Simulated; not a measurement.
Al15Ga16P32: several calculations on one system

**1. Relaxation**

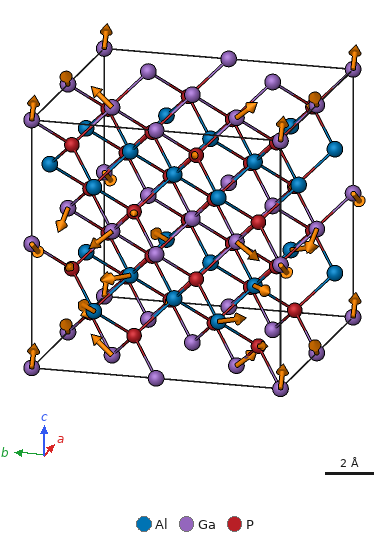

A relaxation of a defect cell of composition Al15Ga16P32 (coarse preliminary run). The starting structure is drawn; orange arrows show the displacements, 50 times their true length.

The picture is a ball-and-stick view of the cell of the calculation, reduced to other axes, seen from a free direction. Lengths and directions refer to the drawn axes.

Case: Al vacancy (site c), charge +0, atoms relaxed at the host's cell.

These are results of an electronic-structure code, DFT PBE, scalar-relativistic, plane waves, PAW, not measurements. Set-up: plane-wave cutoff 420 eV; k-point mesh 1 × 1 × 1; occupations gaussian; smearing width 0.01 eV; collinear spin; atoms relaxed in a fixed cell; force threshold 0.025 eV/Å; at most 45 steps.

Q: Describe the change and its energy.

A: Over 2 geometry steps the energy falls by 47.1 meV per cell of the calculation. Largest force component: 0.25 eV/Å at the start, 0.0075 eV/Å at the end. The largest moves, 0.028 Å, are those of Al atoms. By element the largest moves are Al 0.028 Å, Ga 0.026 Å, P 0.010 Å. The cell stays as it was. Some distances before and after: Ga–P 2.388 → 2.365 Å, Ga–P 2.388 → 2.412 Å, Al–P 2.381 → 2.401 Å, Al–P 2.381 → 2.367 Å.

**2. Relaxation**

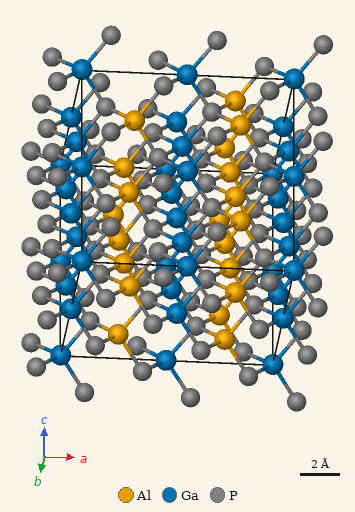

Starting structure of a defect cell of composition Al15Ga16P32 (cell charge −2) (coarse preliminary run). Style: ball-and-stick. Shown: the cell of the calculation, from a free direction.

Case: Al vacancy (site c), charge -2, atoms relaxed at the host's cell.

Computed with DFT PBE, scalar-relativistic, plane waves, PAW.

(plane-wave cutoff 420 eV; k-point mesh 1 × 1 × 1; occupations gaussian; smearing width 0.01 eV; collinear spin; atoms relaxed in a fixed cell; force threshold 0.025 eV/Å; at most 45 steps)

```
Al Ga P
1.0
     0.00000    0.00000   11.00400
     7.79215   -7.79215    0.00000
     7.79215    7.79215    0.00000
Al Ga P
15 16 32
Direct
  0.75000 0.00000 0.25000
  0.25000 0.50000 0.25000
  0.75000 0.50000 0.25000
  0.24813 0.24515 0.49515
  0.74991 0.25021 0.50021
  0.25000 0.00000 0.75000
  0.75000 0.00000 0.75000
  0.25187 0.75485 0.49515
  0.75009 0.74979 0.50021
  0.25000 0.50000 0.75000
  0.75000 0.50000 0.75000
  0.25187 0.24515 0.00485
  0.75009 0.25021 0.99979
  0.24813 0.75485 0.00485
  0.74991 0.74979 0.99979
  0.00163 0.99727 0.00301
  0.49837 0.00273 0.00301
  0.00118 0.49980 0.00058
  0.49882 0.50020 0.00058
  0.00163 0.24699 0.25273
  0.49837 0.24699 0.24727
  0.00163 0.00273 0.49699
  0.49837 0.99727 0.49699
  0.00163 0.75301 0.24727
  0.49837 0.75301 0.25273
  0.00118 0.50020 0.49942
  0.49882 0.49980 0.49942
  0.00118 0.24942 0.75020
  0.49882 0.24942 0.74980
  0.00118 0.75058 0.74980
  0.49882 0.75058 0.75020
  0.12707 0.11987 0.36987
  0.62596 0.12533 0.37533
  0.12581 0.62627 0.37426
  0.62593 0.62439 0.37553
  0.12660 0.37387 0.62387
  0.62497 0.37530 0.62530
  0.12581 0.12426 0.87627
  0.62593 0.12553 0.87439
  0.12581 0.87574 0.62373
  0.62593 0.87447 0.62561
  0.12660 0.62613 0.87613
  0.62497 0.62470 0.87470
  0.12581 0.37373 0.12574
  0.62593 0.37561 0.12447
  0.12707 0.88013 0.13013
  0.62596 0.87467 0.12467
  0.37293 0.11987 0.13013
  0.87404 0.12533 0.12467
  0.37419 0.62627 0.12574
  0.87407 0.62439 0.12447
  0.37419 0.37373 0.37426
  0.87407 0.37561 0.37553
  0.37419 0.12426 0.62373
  0.87407 0.12553 0.62561
  0.37293 0.88013 0.36987
  0.87404 0.87467 0.37533
  0.37340 0.62613 0.62387
  0.87503 0.62470 0.62530
  0.37340 0.37387 0.87613
  0.87503 0.37530 0.87470
  0.37419 0.87574 0.87627
  0.87407 0.87447 0.87439
```

Question: What does the optimiser find from here?

Answer: The largest moves, 0.045 Å, are those of P32, P46, P48 and P56. P32 goes along [2 −1 −1]. By element the largest moves are P 0.045 Å, Ga 0.033 Å, Al 0.023 Å. The cell stays as it was. Some distances before and after: Al12–P48 2.363 → 2.349 Å, Ga16–P38 2.403 → 2.414 Å, Al12–P38 2.389 → 2.399 Å, Ga16–P46 2.353 → 2.344 Å. Among the angles between lasting bonds that change: P32–Al4–P36 112.0° → 114.1°. The energy falls by 49.3 meV per cell of the calculation in 2 geometry steps. The largest force component goes from 0.26 to 0.011 eV/Å.

Limits of the set-up: the k-point mesh is coarse for a cell with partly filled bands; the cell is charged, on a uniform background, and energies carry no finite-size correction.

**3. Defect**

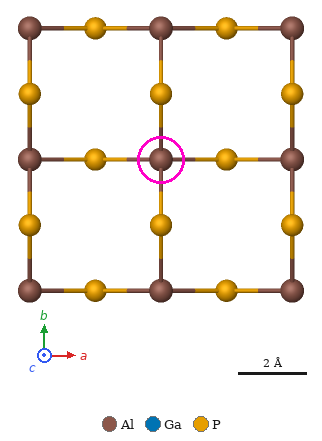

Perfect AlGaP$_{2}$. Style: ball-and-stick. Shown: the atoms within 6.0 Å of one point, in a slice 3.4 Å thick across the line of sight, along the c axis.

Method: DFT PBE, scalar-relativistic, plane waves, PAW. Settings: plane-wave cutoff 420 eV; k-point mesh 1 × 1 × 1; occupations gaussian; smearing width 0.01 eV; collinear spin. The cell is small and the k-mesh coarse, so the numbers are rough. A uniform background neutralises the charged cell. The axes drawn are those of the host's conventional cell.

An aluminium atom is taken out (a vacancy) at the ringed place, in charge state −1. The supercell has 64 sites, and the atoms are relaxed at the host's cell.

### How do the neighbours respond?

Around the empty Al site the host had 4 P at 2.38 Å; after relaxation the nearest atoms are 4 P at 2.31 Å. Of the host's atoms, a phosphorus atom moves furthest from its site, by 0.08 Å. The cell's net moment is 2.00 μB.

The relaxed defect, seen from the same direction:

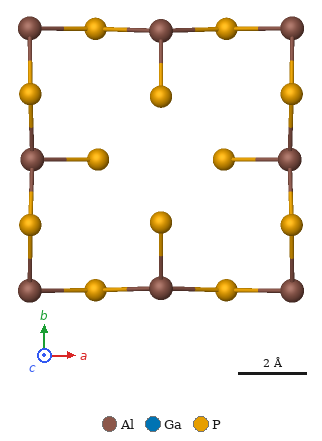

Wall time of the runs, where recorded: PBE single point (64 atoms), 10 s; PBE relaxation (3 runs, 63 atoms), 75 to 82 s each. They ran on 4 threads of Arm Neoverse V2. Launch command: `dft run input.yaml --threads 4 --pin off --max-ram 10240MiB --backend cpu --events-out ev --progress --plain --runs-dir out`. Each time covers all that its run computed. The machines were shared, and the program was a development build.
